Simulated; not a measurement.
Take the following structure.

```xyz
12
Lattice="5.9366 0.0000 0.0000 0.0000 5.9366 0.0000 0.0000 0.0000 9.5713" Properties=species:S:1:pos:R:3 pbc="T T T"
Ge    2.9683    2.9683    4.7857
Ge    0.0000    2.9683    2.3928
Se    1.5557    1.4842    5.9821
Se    1.4842    4.3810    3.5892
Se    4.4525    1.5557    3.5892
Se    4.3810    4.4525    5.9821
Ge    0.0000    0.0000    0.0000
Ge    2.9683    0.0000    7.1785
Se    4.5240    4.4525    1.1964
Se    4.4525    1.4127    8.3749
Se    1.4842    4.5240    8.3749
Se    1.4127    1.4842    1.1964
```

**What does this file describe?**

Formula: GeSe2. The atoms follow space group I-42d (No. 122); the Bravais lattice is body-centred tetragonal. One cell contains 4 Ge, 8 Se, 12 atoms in all. Each Ge has four Se in a distorted tetrahedral arrangement at 2.37 Å. Around each Se lie two Ge in a bent arrangement at 2.37 Å. The bonds build a three-dimensional framework.

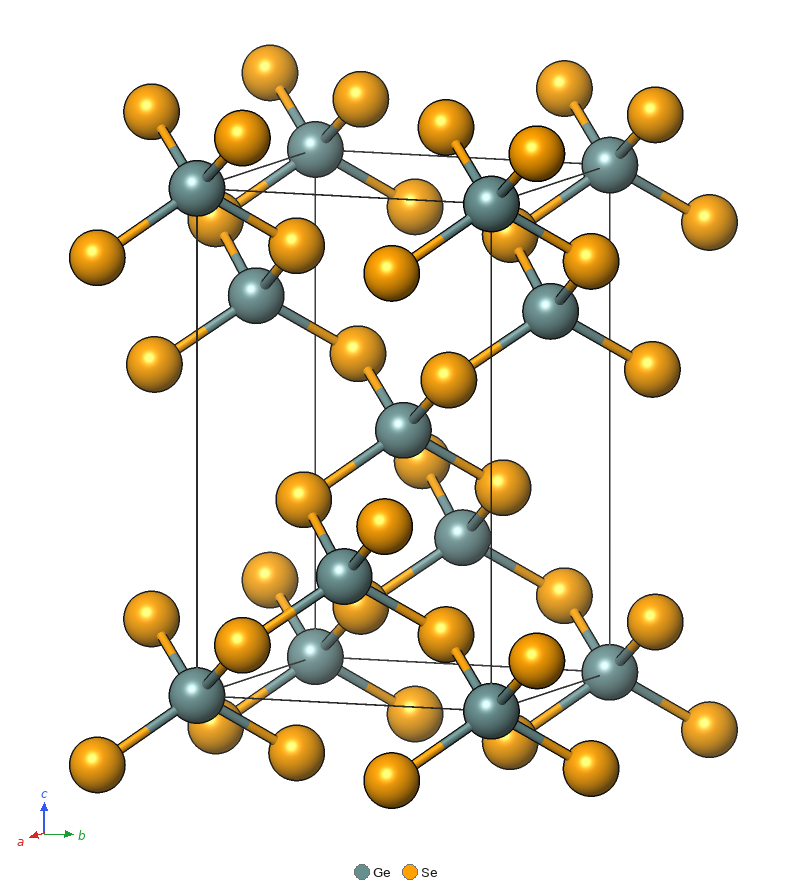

Ball-and-stick drawing of the structure, looking slightly off an axis. The conventional unit cell is outlined; an atom on or near a face, edge or corner is repeated at each equivalent position. The bonded neighbours beyond the faces are included. Colours: germanium teal, selenium orange.

Its origin is a structure listed in the Materials Project. Earlier steps of the study may have refined or changed the cell and positions. An electronic-structure calculation with the program was run on it.

Timing: the PBE single point behind this (18 atoms in its input) took 4.4 s (wall time) on 4 threads (processor not recorded). Command: `dft run input.yaml --threads 4 --pin off --max-ram 5120MiB --backend cpu --events-out ev --progress --plain --runs-dir out`. The program was a development build.
